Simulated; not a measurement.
Input

```
crystal:
  lattice:
    - [4.90035347, 0.0, 0.0]
    - [0.0, 4.90035347, 0.0]
    - [0.0, 0.0, 4.90035347]
  atoms:
    - { symbol: Ca, position: [0.5, 0.0, 0.5] }
    - { symbol: Ca, position: [0.0, 0.5, 0.5] }
    - { symbol: Ca, position: [0.5, 0.5, 0.0] }
    - { symbol: Bi, position: [0.0, 0.0, 0.0] }
    - { symbol: "N", position: [0.5, 0.5, 0.5] }
kpoints:
  mp_grid: { grid: [5, 5, 5] }
  band_path:
    path:
      - [0.0, 0.0, 0.0]
      - [0.0, 0.5, 0.0]
      - [0.5, 0.5, 0.0]
      - [0.0, 0.0, 0.0]
      - [0.5, 0.5, 0.5]
      - [0.0, 0.5, 0.0]
      - [0.5, 0.5, 0.5]
      - [0.5, 0.5, 0.0]
    npoints: 14
scf:
  occupations: { method: fermi_dirac, width: 0.01 }
hamiltonian:
  xc: pbesol
  pseudopotentials: { kind: paw }
output:
  forces: true
  stress: true
  eigenvalues: true
  efg: { contact_densities: true }
  populations: true
  bader: true
  dos: { projected: true, de: 0.2, e_range: [-14, 8] }
  write_density: true
  write_potential: true
  elf: true
  volumetric_format: npy
```

Command:

```sh
dft run input.yaml --threads 2 --pin off --max-ram 6144MiB --backend cpu --events-out ev --progress --plain --runs-dir out
```

Below, planes, directions and counts refer to the conventional cell (a = 4.90 Å, b = 4.90 Å, c = 4.90 Å, α = 90.00°, β = 90.00°, γ = 90.00°).

Space group Pm-3m; a cell that goes back to a database of computed crystals (as listed there, or changed since), not necessarily the ambient phase.

The calculation used an electronic-structure code, DFT, PBEsol, PAW with the program's default frozen-core files, scalar-relativistic.

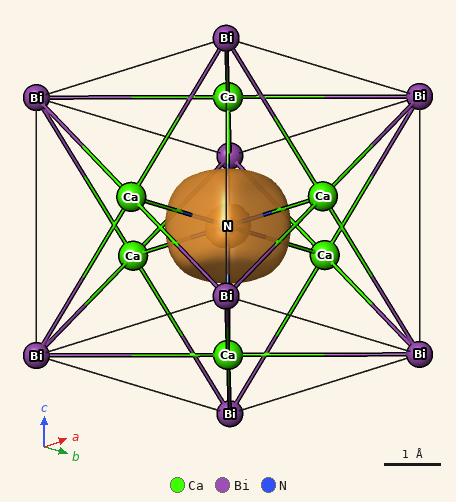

Ca3BiN. Isosurface of the ELF at 0.65 (orange), seen at an oblique angle. Only the valence region is drawn (cores and ρ < 0.01 e/Å³ removed). Sticks mark near contacts.

In a PAW calculation such maps are meaningful between the atoms, not at the nuclei.

Identify the bonds, lone pairs and shells in this picture.

At this value the surface marks out one region wrapped around N (its valence shell), counted in one cell of 5 atoms. Regions shared between cells count once.

Values along some short contacts:
Ca–N (2.45 Å): the ELF peaks at about 0.80 in the valence shell of N, 0.7 Å from its nucleus, and is about 0.15 at the midpoint: an ionic contact with no shared pair. Ca–Bi (3.47 Å): the ELF peaks at about 0.60 in the valence shell of Bi, 1.5 Å from its nucleus, and drops to about 0.05 between the two atoms (no shared electron pair shows on this line).

Run time: the run behind this (5 atoms in its input) needed 17 s on 2 threads of Intel Xeon 6975P-C (Granite Rapids), with a peak memory of 0.62 GiB. The host was shared, so the time is rough. The program was a development build.
